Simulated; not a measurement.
# TiO: one change and its effect

System: TiO (P-6m2, 2 atoms in the cell).
Method of run A: Kohn-Sham DFT of a periodic cell, r2SCANh, built-in PAW, no spin polarisation.

The structure derives from an entry of the Crystallography Open Database. Text and figures count atoms from 1; the logs count them from 0 in places.

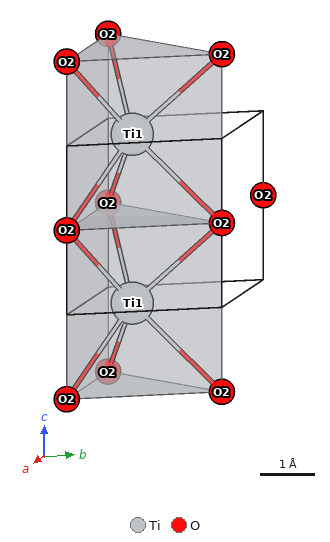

The structure (polyhedral view of the cell of the calculation, seen slightly off an axis; polyhedra are completed across the faces of the cell; atoms are numbered from 1 in the order of the input). An atom can appear more than once, as a periodic image.

**The input, run A**
```yaml
crystal:
  lattice:
    - [3.031, 0.0, 0.0]
    - [-1.5155, 2.6249229989, 0.0]
    - [0.0, 0.0, 3.2377]
  atoms:
    - { symbol: Ti, position: [0.6666666667, 0.3333333333, 0.0] }
    - { symbol: O, position: [0.0, 0.0, 0.5] }
hamiltonian:
  xc: r2scanh
  pseudopotentials: { kind: paw }
kpoints:
  mp_grid: { grid: [5, 5, 4] }
scf:
  occupations: { method: fermi_dirac, width: 0.05 }
output:
  forces: true
  stress: true
  eigenvalues: true
```

Hardware: 1 × NVIDIA H100 80GB HBM3, 2 threads of AMD EPYC (Zen 3), 264 GiB of memory available, shared host.

**Output, shortened to warnings, some set-up lines, iterations and results (run A)**
```
Warning: output.stress: scf.convergence.dr2_threshold = 1e-7 eV (the SCF's general default) is looser than the 2e-10 eV advised for a printed stress (1e-10 eV for each atom of the cell: 2). What an SCF threshold leaves in a stress goes as its square root, and in the free energy as the threshold itself, and one threshold admits the most on a small cell: of the crystals measured, under no hybrid …
Warning: output.stress: scf.exx.energy_threshold = 1e-6 eV is looser than the 2e-8 eV advised for a stress under a hybrid functional (1e-8 eV for each atom of the cell: 2). Every SCF of the exchange loop can meet its threshold on dr2 while the loop round them stops early: no threshold on dr2 bounds what that leaves in the stress. Set scf.exx.energy_threshold to 2e-8 eV or tighter. The threshold …
Basis set: ecut = 500 eV, 647 PW (Γ), exchange–correlation on 96×96×96 points (64 copies of the dense FFT grid, shifted against one another)
Symmetry: 12 space group operations
k-points: 15 of 100 (time reversal used)
Initial density: superposition of atomic densities (neutral atoms: chi_scale 0, normalization atom), corrected by the library's trained network
[...]
SCF iter   1: F=—  HF=-3074.617902 eV  |F-HF|=—  |Δ(HF+E_count)|=         —  Δρ=2.56e-2  dr2=1.99e-1  dr2_τ=6.57e-2  ethr=1.77e-3  ⟨swp⟩=4.6  Hψ=763  notcnv=0
SCF iter   2: F=—  HF=-3074.709949 eV  |F-HF|=—  |Δ(HF+E_count)|=   9.20e-2  Δρ=3.18e-2  dr2=2.50e-1  dr2_τ=3.01e-2  ethr=1.10e-3  ⟨swp⟩=4.4  Hψ=648  notcnv=0
SCF iter   3: F=—  HF=-3074.662943 eV  |F-HF|=—  |Δ(HF+E_count)|=   4.70e-2  Δρ=5.55e-3  dr2=4.29e-3  dr2_τ=5.01e-4  ethr=2.29e-5  ⟨swp⟩=4.0  Hψ=957  notcnv=0
SCF iter   4: F=—  HF=-3074.664524 eV  |F-HF|=—  |Δ(HF+E_count)|=   1.58e-3  Δρ=2.72e-3  dr2=7.94e-4  dr2_τ=1.75e-4  ethr=2.29e-5  ⟨swp⟩=2.9  Hψ=354  notcnv=0
SCF iter   5: F=—  HF=-3074.664926 eV  |F-HF|=—  |Δ(HF+E_count)|=   4.03e-4  Δρ=5.72e-4  dr2=1.16e-4  dr2_τ=7.17e-6  ethr=4.41e-6  ⟨swp⟩=3.0  Hψ=410  notcnv=0
[... 19 lines ...]
SCF iter   3: F=—  HF=-3073.804283 eV  |F-HF|=—  |Δ(HF+E_count)|=   4.83e-5  Δρ=3.34e-5  dr2=2.11e-7  dr2_τ=1.09e-8  ethr=2.99e-11  ⟨swp⟩=4.5  Hψ=637  notcnv=0
SCF iter   4: F=—  HF=-3073.804283 eV  |F-HF|=—  |Δ(HF+E_count)|=   6.48e-8  Δρ=4.38e-6  dr2=3.24e-8  dr2_τ=3.46e-10  ethr=2.99e-11  ⟨swp⟩=4.6  Hψ=540  notcnv=0
SCF iter   5: F=—  HF=-3073.804283 eV  |F-HF|=—  |Δ(HF+E_count)|=   1.70e-7  Δρ=1.13e-5  dr2=1.53e-8  dr2_τ=9.86e-10  ethr=1.91e-11  ⟨swp⟩=4.4  Hψ=443  notcnv=0
SCF iter   6: F=-3073.804283 eV  HF=-3073.804283 eV  |F-HF|=7.09e-11  |Δ(HF+E_count)|=   6.45e-9  Δρ=6.24e-7  dr2=5.58e-10  dr2_τ=4.87e-12  ethr=1.91e-11  ⟨swp⟩=3.8  Hψ=453  …
SCF 3 converged in 6 iterations: F = -3073.804283 eV  dr2 = 5.58e-10
  Residual-converged pass: ⟨swp⟩=2.4  Hψ=335  notcnv=0  max |occ|·‖R‖ = 2.4e-6 eV (tolerance 2.4e-6 eV)  dr2=5.64e-10  dr2_τ=4.92e-12  dr2_onsite=6.74e-12  max |Δocc| = 1.2e-14
hybrid outer 2: dexx = +6.405e-8 eV, tail = 1.25e-9 eV, Δε = 6.09e-4 eV (about 1.85e-5 eV left of the loop's levels)
hybrid SCF converged: 2 outer / 15 inner (+11 warm-up), last move |dexx| = 6.41e-8 eV, tail = 1.25e-9 eV
Stability not checked: this state was not tested for a lower state beside it, because the functional holds exact exchange (a hybrid, or Hartree-Fock), whose exchange loop this test does not read (fock_operator; see scf.lower_state_search)
Free energy (F): -3073.804283 eV
Frozen-core exchange: fock
Harris-Foulkes:  -3073.804283 eV  (|F-HF|=7.09e-11)
Internal energy: -3073.804203 eV  (E = F + TS)
E sigma→0 (E₀):  -3073.804243 eV
Entropy (-TS):   -0.000079 eV (-0.040 meV/atom)
Fermi energy:    11.824480 eV
--- Per-component energies (eV) ---
  E_band       = -214.464109
  E_kinetic    = 440.240695
  E_local      = -1102.277115  (includes V_loc(G=0)·N_el)
  E_nonlocal   = 53.299063
  E_hartree    = 421.969106
  E_xc         = -149.756236
  E_vxc        = -213.286517  (∫ρ·V_xc dr)
  E_exx        = -26.191583  (= α·E_x^exact, valence–valence)
  E_paw        = -1202.593104  (= ΣΔE_a)
  E_vpaw       = -197.672421  (= ΣTr[D̂ρ^β])
  E_aug_tail   = 0.001159  (compensation charges beyond the density's cutoff)
  E_vtau       = 13.675728  (kinetic-family band-sum trace: ∫τ·v_τ [+ j·A + Jᵃ·Aᵃ] dr)
  E_ewald      = -1508.170309
  E_core_change = -0.325879  (= ΣΔE_core)
  E_smearing   = -0.000079  (= −TS)
  E_closure    = -0.000000  (closes the sum)
  Σ components = -3073.804283   (vs F -3073.804283, Δ=0.00e0)
--- Forces (eV/Å), atoms counted from 1 ---
  atom   1  Ti     0.00000000     0.00000000     0.00000000
  atom   2  O     -0.00000000    -0.00000000     0.00000000
  max |Σ_I F_I| component: 3.70e-17 eV/Å
--- Stress (GPa, compression-positive) ---
      -34.431987       0.000000       0.000000
        0.000000     -34.431987       0.000000
        0.000000       0.000000     -56.070662
  P = ⅓ Tr σ = -41.6449 GPa (-416.449 kbar)
```

Run B used a changed input.

**The two runs side by side**

| quantity | run A | run B |
| --- | --- | --- |
| outcome | converged | converged |
| free energy per atom (eV) | −1536.9021 | −1536.2895 |
| gap on the mesh (eV) | 0.58 | 1.31 |
| pressure (GPa) | −41.64 | −44.61 |
| largest force (eV/Å) | 0.000 | 0.000 |
| SCF iterations | 26 | 29 |
| irreducible k-points | 15 | 15 |
| plane waves at Γ | 647 | 647 |
| wall time (shared host) | 13 s | 18 s |

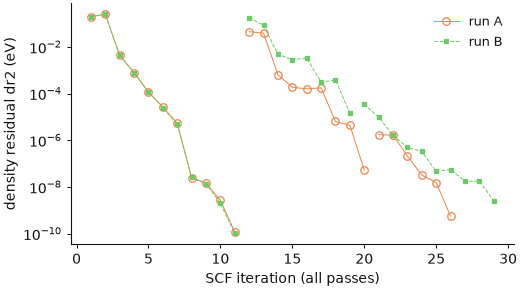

Convergence of the two runs: density residual dr2 against the SCF iteration. A break in a curve parts two SCF passes. Run A takes 26 iterations in all, and run B takes 29.

Which change of the input explains these differences?

The change (lines with − go, lines with + come):
```diff
-  xc: r2scanh
+  xc: r2scan0
```

The total energies belong to different methods, so their difference says nothing on which is more stable or more accurate. The gap on the mesh goes from 0.58 to 1.31 eV. The pressure goes from −41.64 to −44.61 GPa. The functional changes from r2scanh to r2scan0. The SCF takes 29 iterations against 26.

**Output, shortened to warnings, some set-up lines, iterations and results (run B)**
```
Warning: output.stress: scf.convergence.dr2_threshold = 1e-7 eV (the SCF's general default) is looser than the 2e-10 eV advised for a printed stress (1e-10 eV for each atom of the cell: 2). What an SCF threshold leaves in a stress goes as its square root, and in the free energy as the threshold itself, and one threshold admits the most on a small cell: of the crystals measured, under no hybrid …
Warning: output.stress: scf.exx.energy_threshold = 1e-6 eV is looser than the 2e-8 eV advised for a stress under a hybrid functional (1e-8 eV for each atom of the cell: 2). Every SCF of the exchange loop can meet its threshold on dr2 while the loop round them stops early: no threshold on dr2 bounds what that leaves in the stress. Set scf.exx.energy_threshold to 2e-8 eV or tighter. The threshold …
Basis set: ecut = 500 eV, 647 PW (Γ), exchange–correlation on 96×96×96 points (64 copies of the dense FFT grid, shifted against one another)
Symmetry: 12 space group operations
k-points: 15 of 100 (time reversal used)
Initial density: superposition of atomic densities (neutral atoms: chi_scale 0, normalization atom), corrected by the library's trained network
[...]
SCF iter   1: F=—  HF=-3074.619180 eV  |F-HF|=—  |Δ(HF+E_count)|=         —  Δρ=2.56e-2  dr2=1.99e-1  dr2_τ=6.58e-2  ethr=1.77e-3  ⟨swp⟩=4.6  Hψ=764  notcnv=0
SCF iter   2: F=—  HF=-3074.711006 eV  |F-HF|=—  |Δ(HF+E_count)|=   9.18e-2  Δρ=3.18e-2  dr2=2.50e-1  dr2_τ=3.00e-2  ethr=1.11e-3  ⟨swp⟩=4.4  Hψ=648  notcnv=0
SCF iter   3: F=—  HF=-3074.664006 eV  |F-HF|=—  |Δ(HF+E_count)|=   4.70e-2  Δρ=5.54e-3  dr2=4.32e-3  dr2_τ=5.04e-4  ethr=2.31e-5  ⟨swp⟩=4.0  Hψ=956  notcnv=0
SCF iter   4: F=—  HF=-3074.665562 eV  |F-HF|=—  |Δ(HF+E_count)|=   1.56e-3  Δρ=2.72e-3  dr2=7.87e-4  dr2_τ=1.73e-4  ethr=2.31e-5  ⟨swp⟩=2.9  Hψ=353  notcnv=0
SCF iter   5: F=—  HF=-3074.665979 eV  |F-HF|=—  |Δ(HF+E_count)|=   4.18e-4  Δρ=5.68e-4  dr2=1.14e-4  dr2_τ=7.12e-6  ethr=4.37e-6  ⟨swp⟩=3.1  Hψ=414  notcnv=0
[... 22 lines ...]
SCF iter   7: F=—  HF=-3072.579018 eV  |F-HF|=—  |Δ(HF+E_count)|=   1.23e-7  Δρ=2.07e-5  dr2=5.54e-8  dr2_τ=3.42e-9  ethr=1.05e-12  ⟨swp⟩=5.3  Hψ=663  notcnv=0
SCF iter   8: F=—  HF=-3072.579018 eV  |F-HF|=—  |Δ(HF+E_count)|=   1.82e-8  Δρ=8.10e-6  dr2=1.76e-8  dr2_τ=1.31e-9  ethr=1.05e-12  ⟨swp⟩=5.3  Hψ=763  notcnv=0
SCF iter   9: F=—  HF=-3072.579018 eV  |F-HF|=—  |Δ(HF+E_count)|=   2.87e-9  Δρ=8.15e-6  dr2=1.75e-8  dr2_τ=1.50e-9  ethr=1.05e-12  ⟨swp⟩=5.0  Hψ=640  notcnv=0
SCF iter  10: F=-3072.579018 eV  HF=-3072.579018 eV  |F-HF|=2.39e-9  |Δ(HF+E_count)|=   4.99e-9  Δρ=3.15e-6  dr2=2.59e-9  dr2_τ=5.33e-11  ethr=1.05e-12  ⟨swp⟩=4.4  Hψ=542  …
SCF 3 converged in 10 iterations: F = -3072.579018 eV  dr2 = 2.59e-9
  Residual-converged pass: ⟨swp⟩=2.0  Hψ=243  notcnv=0  max |occ|·‖R‖ = 2.4e-6 eV (tolerance 2.4e-6 eV)  dr2=2.59e-9  dr2_τ=5.33e-11  dr2_onsite=2.03e-10  max |Δocc| = 1.6e-16
hybrid outer 2: dexx = +3.137e-5 eV, tail = 6.89e-8 eV, Δε = 8.70e-3 eV (about 2.77e-4 eV left of the loop's levels)
hybrid SCF converged: 2 outer / 18 inner (+11 warm-up), last move |dexx| = 3.14e-5 eV, tail = 6.89e-8 eV
Stability not checked: this state was not tested for a lower state beside it, because the functional holds exact exchange (a hybrid, or Hartree-Fock), whose exchange loop this test does not read (fock_operator; see scf.lower_state_search)
Free energy (F): -3072.579018 eV
Frozen-core exchange: fock
Harris-Foulkes:  -3072.579018 eV  (|F-HF|=2.39e-9)
Internal energy: -3072.579018 eV  (E = F + TS)
E sigma→0 (E₀):  -3072.579018 eV
Entropy (-TS):   -0.000000 eV (-0.000 meV/atom)
Fermi energy:    11.852092 eV
--- Per-component energies (eV) ---
  E_band       = -240.654843
  E_kinetic    = 440.093733
  E_local      = -1097.175745  (includes V_loc(G=0)·N_el)
  E_nonlocal   = 51.319919
  E_hartree    = 418.655804
  E_xc         = -127.579487
  E_vxc        = -179.373062  (∫ρ·V_xc dr)
  E_exx        = -65.505670  (= α·E_x^exact, valence–valence)
  E_paw        = -1183.833160  (= ΣΔE_a)
  E_vpaw       = -172.179630  (= ΣTr[D̂ρ^β])
  E_aug_tail   = 0.001156  (compensation charges beyond the density's cutoff)
  E_vtau       = 10.358653  (kinetic-family band-sum trace: ∫τ·v_τ [+ j·A + Jᵃ·Aᵃ] dr)
  E_ewald      = -1508.170309
  E_core_change = -0.385259  (= ΣΔE_core)
  E_smearing   = -0.000000  (= −TS)
  E_closure    = -0.000000  (closes the sum)
  Σ components = -3072.579018   (vs F -3072.579018, Δ=0.00e0)
--- Forces (eV/Å), atoms counted from 1 ---
  atom   1  Ti     0.00000000     0.00000000     0.00000000
  atom   2  O      0.00000000    -0.00000000     0.00000000
  max |Σ_I F_I| component: 2.78e-17 eV/Å
--- Stress (GPa, compression-positive) ---
      -37.231876       0.000000       0.000000
        0.000000     -37.231876       0.000000
        0.000000       0.000000     -59.358553
  P = ⅓ Tr σ = -44.6074 GPa (-446.074 kbar)
```

For both runs: Warnings: the exchange loop's threshold is looser than advised for the stress; the SCF threshold is looser than advised for the printed stress. For run A: The cell is under a tension of 42 GPa at this level, so it is not at its volume of zero pressure. For run B: The cell is under a tension of 45 GPa at this level, so it is not at its volume of zero pressure.
